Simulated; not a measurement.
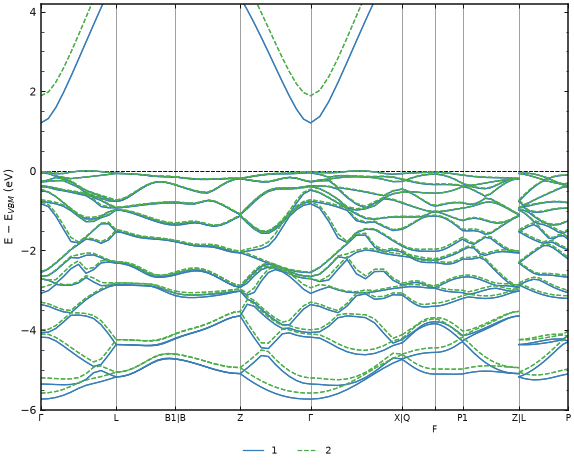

Band structures of corundum-type In₂O₃, space group R-3c, 10 atoms in the primitive cell (a = 5.487 Å, c = 14.510 Å (hexagonal axes)), by two methods on the same cell. Each is counted from its own valence-band top.

Question: Which curve is which? The methods: r2SCAN+SOC, PBEsol+SOC.

Answer: 1 is PBEsol+SOC; 2 is r2SCAN+SOC. PBEsol+SOC gives a gap of 1.20 eV along the path and r2SCAN+SOC gives a gap of 1.89 eV along the path.

Settings. PBEsol+SOC: built-in PAW, spin-orbit coupling, no magnetisation, 6×6×6 k mesh, 420 eV cutoff, Fermi-Dirac smearing of 0.05 eV. r2SCAN+SOC: built-in PAW, spin-orbit coupling, no magnetisation, 6×6×6 k mesh, 500 eV cutoff, Fermi-Dirac smearing of 0.05 eV.

In reduced coordinates of the cell that was run, L is (0.5, 0, 0), B1 is (0.5, 0.238, −0.238), B is (0.762, 0.5, 0.238), Z is (0.5, 0.5, 0.5), X is (0.369, 0, −0.369), Q is (0.631, 0.369, 0), F is (0.5, 0.5, 0), P1 is (0.631, 0.631, 0.238) and P is (0.762, 0.369, 0.369). Bands are joined in order of energy. The PAW data sets were made with another functional. LDA, GGA and most meta-GGA functionals understate gaps. The usual form of In2O3 is bixbyite.

Wall time of the runs with 10 atoms in the input: PBEsol band structure with spin-orbit coupling, 2.4 min; r2SCAN band structure with spin-orbit coupling, 3.7 min. They ran on 4 threads of Arm Neoverse V2. This isn't a like-for-like benchmark. The hosts were shared, and the program was a development build.
